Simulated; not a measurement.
Structure data:

```xyz
4
Lattice="3.8707 0.0000 0.0000 0.0000 3.8707 0.0000 0.0000 0.0000 3.8707" Properties=species:S:1:pos:R:3 pbc="T T T"
Ir    0.0000    0.0000    0.0000
Ir    0.0000    1.9353    1.9353
Ir    1.9353    0.0000    1.9353
Ir    1.9353    1.9353    0.0000
```

Give a crystallographic description of this input.

Answer. The element is iridium. It takes space group Fm-3m (No. 225) on a face-centred cubic lattice. Type of structure: face-centred cubic (Cu type). The cell holds four atoms. About every Ir there are twelve Ir in a cuboctahedral arrangement at 2.74 Å. The bonds build a three-dimensional framework.

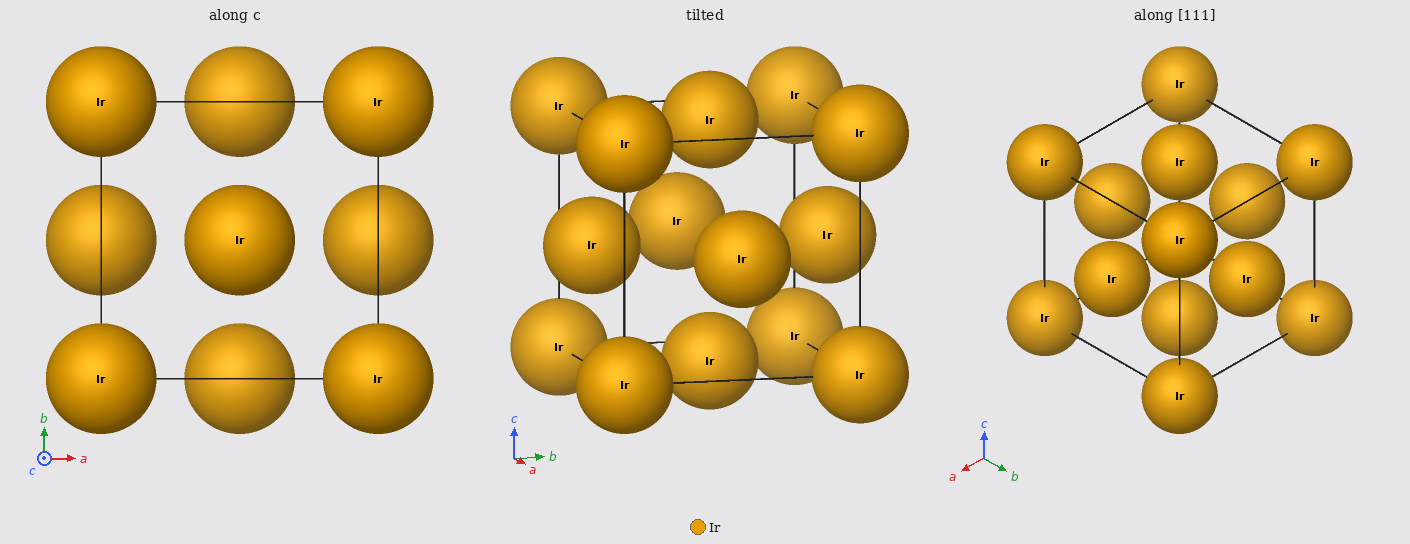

The crystal in a spheres-only representation, seen along the c axis, slightly off an axis and along [111]. The lines enclose the conventional unit cell; boundary atoms appear with their images. Colours: iridium orange.

Provenance: a structure based on an entry of the Crystallography Open Database. Earlier steps of the study may have refined or changed the cell and positions. It was run through an electronic-structure code as a DFT input.

Time and hardware: the PBE single point behind this (6 atoms in its input) took 9.3 s on 4 threads of Intel Xeon Platinum 8259CL (Skylake/Cascade Lake), with a peak memory of 0.95 GiB. The host was shared, so the time is rough. The program was a development build.
